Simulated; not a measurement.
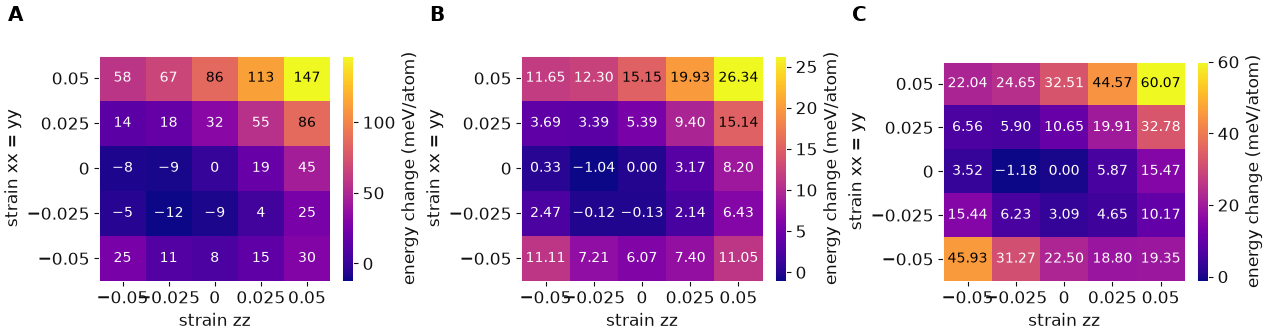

Each panel shows the map of the energy change over strain zz and strain xx = yy for one of these solids: LiPb, R-3m (No. 166), 22.2 Å³/atom; Na, P6_3/mmc (No. 194), 37.8 Å³/atom; Y, P6_3/mmc (No. 194), 33.2 Å³/atom.

Method: biaxial strain in the xy plane and strain along z of a crystal, fractional coordinates fixed, by plane-wave density functional theory with PAW datasets, free energies less that of the undisturbed cell, pressure positive in compression. Level: PBEsol, no spin polarisation.

**Match the panels to the solids.**

A is Y (energy change from −12 meV/atom to 147 meV/atom); B is Na (energy change from −1.04 meV/atom to 26.34 meV/atom); C is LiPb (energy change from −1.18 meV/atom to 60.07 meV/atom).

For LiPb, limits of the calculation: reference crystal is not relaxed.

For Na, limits of the calculation: reference crystal is not relaxed.

For Y, limits of the calculation: reference crystal is not relaxed.

Timing: 74 of the runs behind this (PBEsol single point; inputs of 2 atoms) took 2.8 to 20 s of wall time each (median 6.2 s), on one thread of various Arm Neoverse processors. The hosts were shared with other jobs. The program was a development build.
